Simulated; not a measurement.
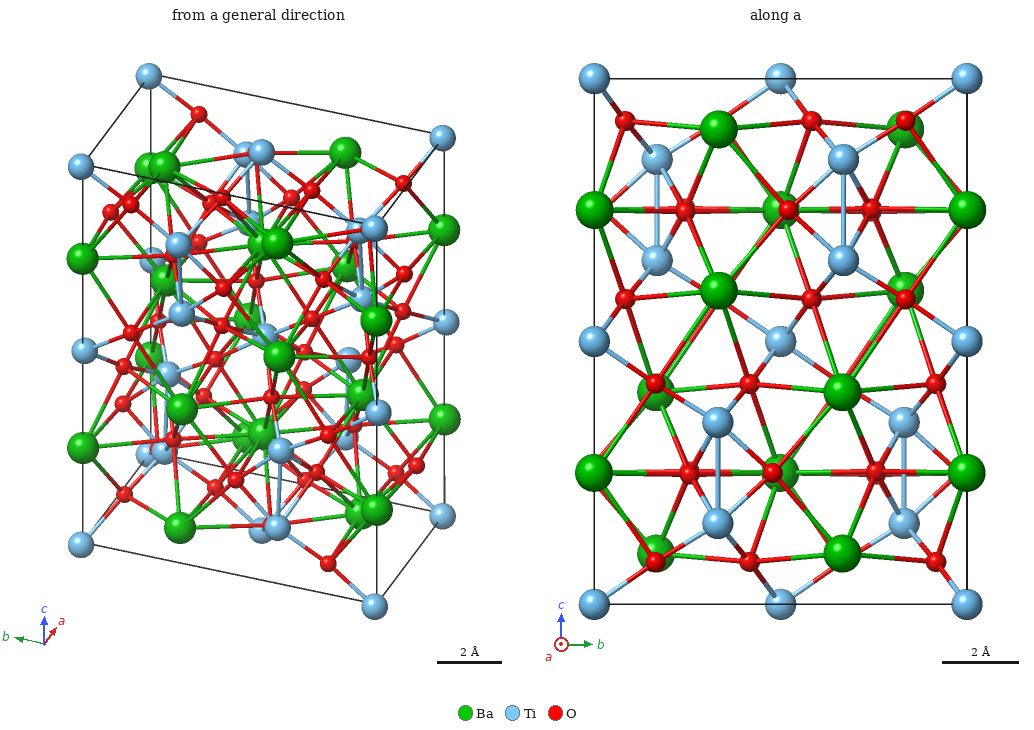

Ball-and-stick model, viewed from a general direction and along the a axis. The conventional unit cell is drawn as a box.

Contacts drawn as bonds: Ba–O up to 3.57 Å, O–Ti up to 2.39 Å, Ti–Ti up to 2.94 Å (cut-off distances).

The composition is BaTiO3.

What surrounds each Ba atom?

Each Ba has twelve O at about 2.8 to 3.0 Å.

What are the neighbours of O?

Each O has four Ba and two Ti in a distorted octahedral arrangement (about 2.8 to 3.0 Å to Ba, 1.9 to 2.1 Å to Ti).

Describe the connectivity.

The bonds build a three-dimensional framework.

The model was built from a structure listed in the Materials Project. Earlier steps of the study may have refined or changed the cell and positions. It went into a calculation with the program.

The r2SCAN single point behind this (30 atoms in its input) took 9.1 s of wall time on one NVIDIA H100 GPU, with 4 threads of AMD EPYC 7R13 (Zen 3). The host was shared, and the program was a development build.
